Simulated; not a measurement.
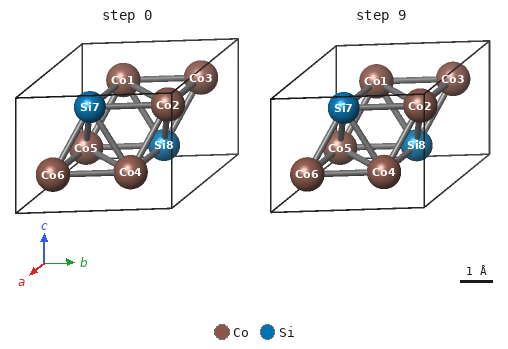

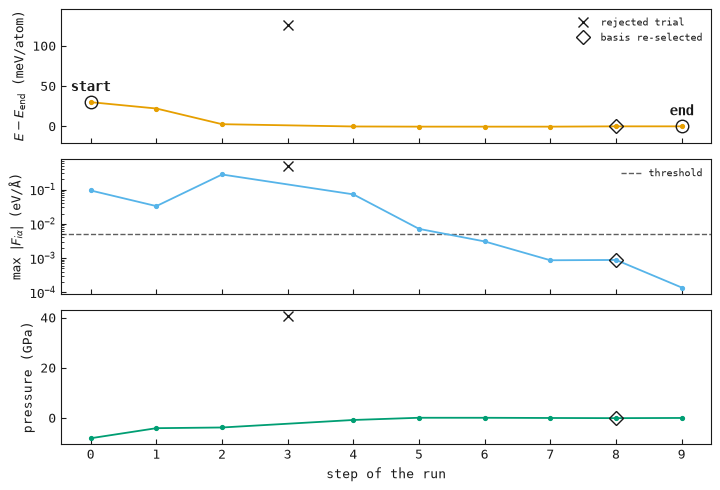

First and last geometry of a relaxation of crystalline Co3Si (set up in P6_3/mmc), with the history of the run. Style: ball-and-stick. Shown: the cell of the calculation, from a free direction.

Computed with DFT PBEsol, scalar-relativistic, plane waves, PAW. Settings: plane-wave cutoff 420 eV; k-point mesh 12 × 12 × 10; occupations gaussian; smearing width 0.1 eV; collinear spin; cell and atoms relaxed; force threshold 0.005 eV/Å; at most 80 steps.

Question: Read the history and describe the run.

Answer: The run was cut off at its time limit before the program reported convergence, but its last step already meets the force threshold: the largest component is 0.00014 eV/Å against 0.005 eV/Å. The pressure is within 0.01 GPa of its target. The largest moves relative to the cell, 0.009 Å, are those of Co1, Co2, Co3, Co4, Co5 and Co6. Co1 goes along [−1 −2 0]. Si stays in place. The volume changes by −5.1 %, with a = b 4.976 → 4.889 Å (−1.8 %), c 3.973 → 3.904 Å (−1.7 %). Some distances before and after: Co1–Co2 2.500 → 2.441 Å, Co1–Co5 2.456 → 2.408 Å, Co1–Si7 2.488 → 2.445 Å, Co1–Si8 2.447 → 2.410 Å. The space group stays P6_3/mmc (No. 194). The energy falls by 30.1 meV per atom in 7 accepted moves (9 points after the start). The largest force component goes from 0.094 to 0.00014 eV/Å. Pressure: −8.09 GPa at the start and 0.00 GPa at the end. The line search rejected the trial step at point 3 of the run, counted from 0. The SCF was repeated once at an unchanged geometry on a basis and grid sized afresh for the cell, which shifted the energy by 0.4 meV per atom at most. The program noted that the starting moments weren't kept.
